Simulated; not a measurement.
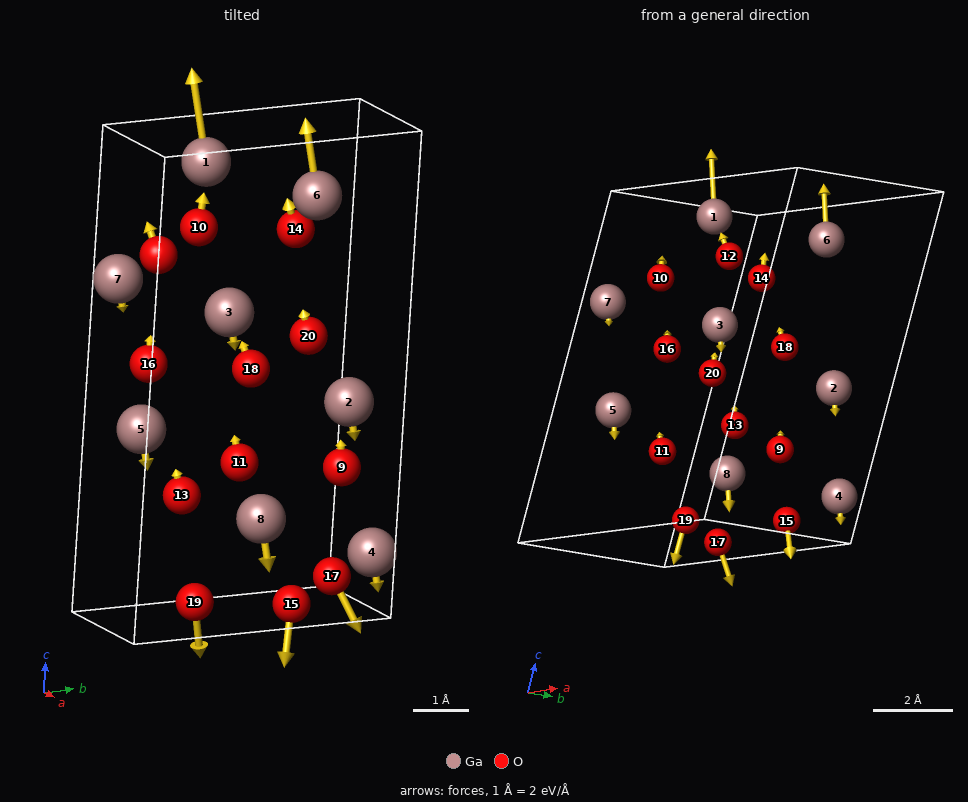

Drawn in the spheres-only manner and seen slightly off an axis and from a general direction. Lines trace the edges of the simulation cell. The arrows are the computed forces on the atoms.

System: Ga2O3. Level of theory: DFT r2SCAN, scalar-relativistic, plane waves, PAW. Settings were 500 eV cutoff, a 5×5×3 sampling of the Brillouin zone, Gaussian smearing of 0.05 eV, no spin polarisation.

Do the forces show a relaxed structure?

Answer. No. The atoms still feel forces of up to about 2.7 eV/Å, far above a usual threshold of 0.01 to 0.03 eV/Å.

Which atom is pushed hardest?

Answer. Ga1, about 2.7 eV/Å.

The structure was taken from a structure as deposited in the Crystallography Open Database. The cell was then strained or its atoms displaced on purpose. The program was used for an electronic-structure calculation on it.

Time and hardware: the r2SCAN single point behind this (20 atoms in its input) took 27 s (wall time) on 2 threads of AMD EPYC 9R45 (Zen 5), with a peak memory of 1.4 GiB. The host was shared, so the time is rough. The program was a development build.
